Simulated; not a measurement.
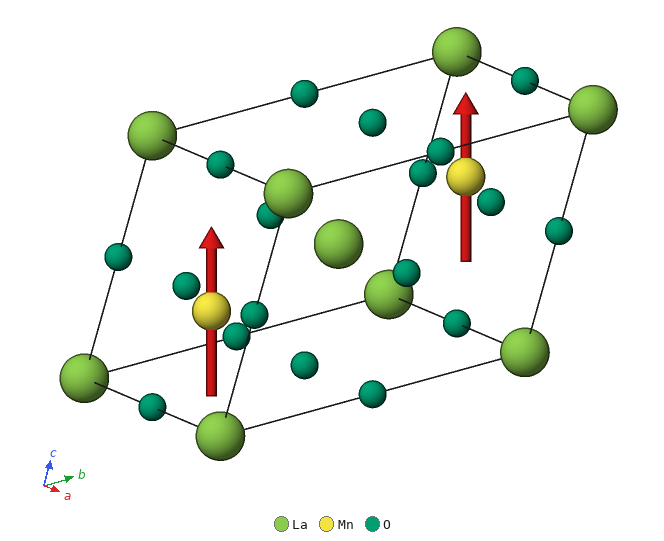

A spheres-only rendering, viewed slightly off an axis. The box is the simulation cell; atoms on or close to its faces, edges and corners are drawn wherever they repeat. Arrows are the site magnetic moments above 0.25 μB (those induced on non-metal atoms are left out); longer means larger, and red and blue are up and down (without spin-orbit coupling the axis itself is arbitrary).

This is the lowest state found for LaMnO3. Computed with DFT, PAW plane waves, r2SCAN. Settings: a 500 eV plane-wave basis, a 5×5×5 mesh of k-points, Fermi-Dirac smearing of 0.017 eV, collinear spins.

Question: Read the magnetic state from the picture.

Answer: Ferromagnetic (within this cell). Site moments: 2 Mn +3.3 μB. The net spin moment of the whole cell is 8.0 μB, including what lies between the atoms and on sites without an arrow.

Shown is a structure as deposited in the Crystallography Open Database, scaled to 100.6 % of the listed volume, as it stood before any relaxation. A calculation with the program used it as input.

The run behind this (10 atoms in its input) took 60 s (wall time) on 2 threads (processor not recorded). The program was a development build.
